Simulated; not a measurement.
# Calculations on CaF2

## 1. One mode

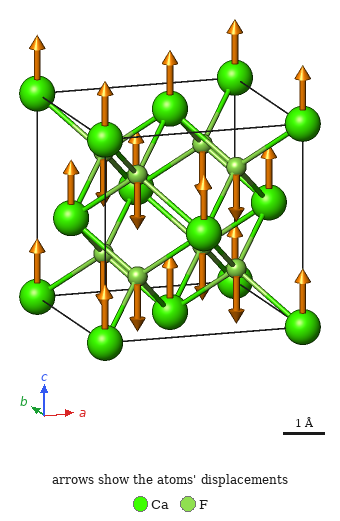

One vibrational mode of a crystal of CaF$_{2}$ relaxed at 22 GPa at the zone centre. The orange arrows are the displacements of the atoms (eigenvector over the root of the mass), of arbitrary overall length and sign. A ball-and-stick model of the conventional cell (4 times the calculation's cell), seen slightly off an axis. Lengths and directions refer to the drawn axes.

All numbers below come from DFT PBEsol, scalar-relativistic, plane waves, PAW. Settings: plane-wave cutoff 420 eV; k-point mesh 8 × 8 × 8; occupations fixed; target pressure 22 GPa; no spin polarisation.

Frequencies are those without the non-analytic (LO–TO) term.

Give the symmetry, activity and frequency of this mode.

This is the T₁u mode (triply degenerate; one member of the set is drawn) at 372 cm⁻¹, the lowest optical level, infrared-active by symmetry. The F sublattice moves against the Ca sublattice, along c; the kinetic energy is shared as F 51 %, Ca 49 %. Its infrared intensity is 21 (D/Å)²/amu for the set. The value is the transverse one; the longitudinal partner lies at 564 cm⁻¹.

## 2. Softest mode

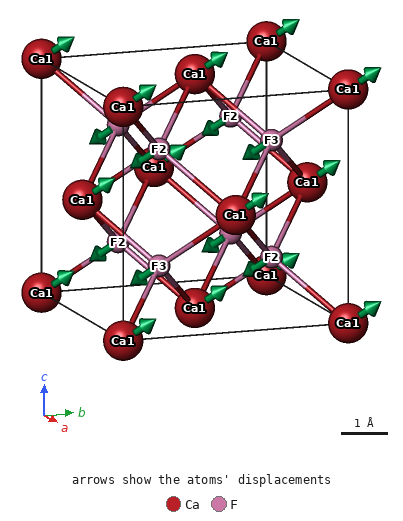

The lowest optical mode of crystalline CaF2 relaxed at 11 GPa, space group Fm-3m (No. 225), at the zone centre. Displacements are drawn as green arrows; their common scale and sign are arbitrary. A ball-and-stick model of the conventional cell (4 times the calculation's cell), seen slightly off an axis. Lengths and directions refer to the drawn axes.

The calculation used DFT PBEsol, scalar-relativistic, plane waves, PAW.

The input:
```yaml
crystal:
  lattice:
    - [0.0, 2.6204846986, 2.6204846986]
    - [2.6204846986, 0.0, 2.6204846986]
    - [2.6204846986, 2.6204846986, 0.0]
  atoms:
    - { symbol: Ca, position: [0.0, 0.0, 0.0] }
    - { symbol: F, position: [0.25, 0.25, 0.25] }
    - { symbol: F, position: [0.75, 0.75, 0.75] }
basis:
  ecutwfc: 420
kpoints:
  mp_grid: { grid: [8, 8, 8] }
hamiltonian:
  xc: pbesol
scf:
  occupations: { method: fixed }
output:
  eigenvalues: true
phonons:
  method: dfpt
  dielectric: true
  rigid_motions: translations
  eigenvectors: true
```

Launched with:
```bash
dft run input.yaml --threads 1 --pin off --max-ram 3072MiB --backend cpu --events-out ev --progress --plain --runs-dir out
```

Frequencies are those without the non-analytic (LO–TO) term.

Is this crystal at a minimum with respect to the drawn distortion?

Answer. Yes: this softest mode has a real frequency, and so have all others here. That speaks for this wave vector alone: the rest of the zone isn't judged here. This is the T₁u mode (triply degenerate; one member of the set is drawn) at 39.6 meV, the lowest optical level, infrared-active by symmetry. The F sublattice moves against the Ca sublattice, along [1 1 1]; it stretches short Ca–F bonds (2.27 Å); the kinetic energy is shared as F 51 %, Ca 49 %. Its infrared intensity is 20 (D/Å)²/amu for the set. The value is the transverse one; the longitudinal partner lies at 520 cm⁻¹.

## 3. Softest mode

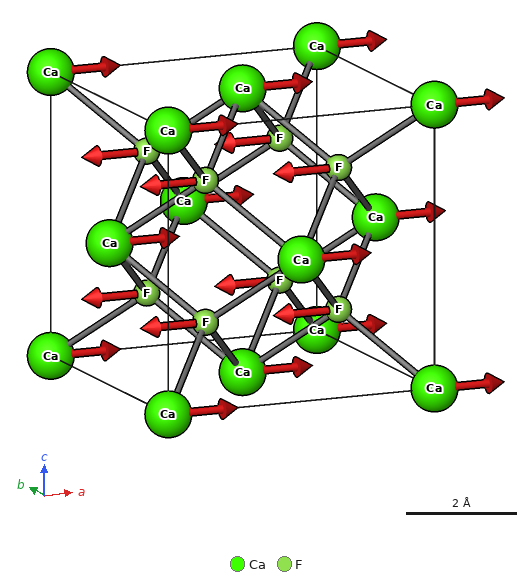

The lowest optical mode of crystalline CaF$_{2}$ relaxed at 5 GPa, space group Fm-3m (No. 225), at the zone centre. Displacements are drawn as red arrows; their common scale and sign are arbitrary. Style: ball-and-stick. Shown: the conventional cell (4 times the calculation's cell), slightly off an axis. Lengths and directions refer to the drawn axes.

Method: DFT PBEsol, scalar-relativistic, plane waves, PAW.

Input
```yaml
crystal:
  lattice:
    - [0.0, 2.664251896, 2.664251896]
    - [2.664251896, 0.0, 2.664251896]
    - [2.664251896, 2.664251896, 0.0]
  atoms:
    - { symbol: Ca, position: [0.0, 0.0, 0.0] }
    - { symbol: F, position: [0.25, 0.25, 0.25] }
    - { symbol: F, position: [0.75, 0.75, 0.75] }
basis:
  ecutwfc: 420
kpoints:
  mp_grid: { grid: [8, 8, 8] }
hamiltonian:
  xc: pbesol
scf:
  occupations: { method: fixed }
output:
  eigenvalues: true
phonons:
  method: dfpt
  dielectric: true
  rigid_motions: translations
  eigenvectors: true
```

Launched with:
```bash
dft run input.yaml --threads 1 --pin off --max-ram 3072MiB --backend cpu --events-out ev --progress --plain --runs-dir out
```

Frequencies are those without the non-analytic (LO–TO) term.

> Is this crystal at a minimum with respect to the drawn distortion?

Yes: this softest mode has a real frequency, and so have all others here. That speaks for this wave vector alone: the rest of the zone isn't judged here. This is the T₁u mode (triply degenerate; one member of the set is drawn) at 285 cm⁻¹, the lowest optical level, infrared-active by symmetry. The F sublattice moves against the Ca sublattice, along a; the kinetic energy is shared as F 51 %, Ca 49 %. Its infrared intensity is 20 (D/Å)²/amu for the set. The value is the transverse one; the longitudinal partner lies at 492 cm⁻¹.

Cost: 3 timed runs behind this (PBEsol phonon) took 27 to 30 s of wall time each, on one thread of Arm Neoverse V1. The hosts were shared, so the times are rough. The program was a development build.
